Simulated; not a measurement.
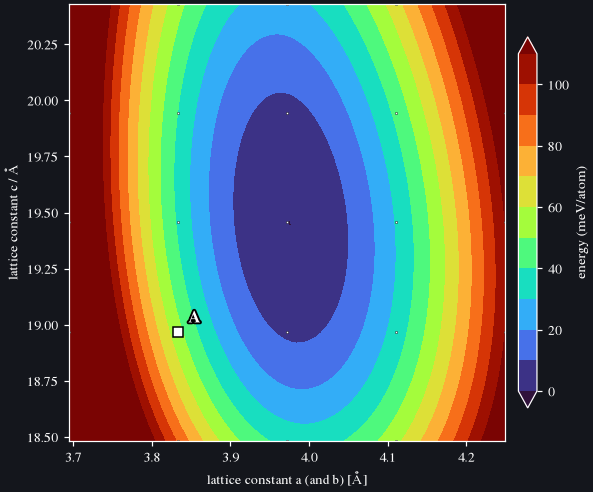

AlGaAs2 (R3m, No. 160; 4 atoms in the cell). The energy is mapped over the lattice constants a and c of the conventional cell. Coordinates scanned: (1) lattice constant a (and b); (2) lattice constant c. Nothing is relaxed (fractional coordinates fixed). The grid has 5 × 5 points. All energies are given in meV/atom relative to the lowest grid point. The band gap closes in part of the range. Theory: DFT LDA, scalar-relativistic, plane waves, PAW. Settings: cutoff 420 eV, k-mesh 9×9×9, gaussian smearing 0.05 eV, no spin polarisation.

In the figure: filled contours, dots at the grid points, one colour for all values above the top of the scale, the point A. Between grid points the surface is interpolated.

**Is A at rest? If not, where is it pushed?**

A, at lattice constant a (and b) = 3.833 Å, lattice constant c = 18.97 Å, is not a stationary point. The computed force is 640 meV/atom for each Å towards larger values of lattice constant a (and b) and 50 meV/atom for each Å towards larger values of lattice constant c.

PAW datasets: the set soft_1.

Run time: the run behind this (4 atoms in its input) took 18 min on one thread of Arm Neoverse N1. Command: `dft run input.yaml --threads 1 --pin off --max-ram 2048MiB --backend cpu --events-out ev --progress --plain --runs-dir out`. The host was shared, and the program was a development build.
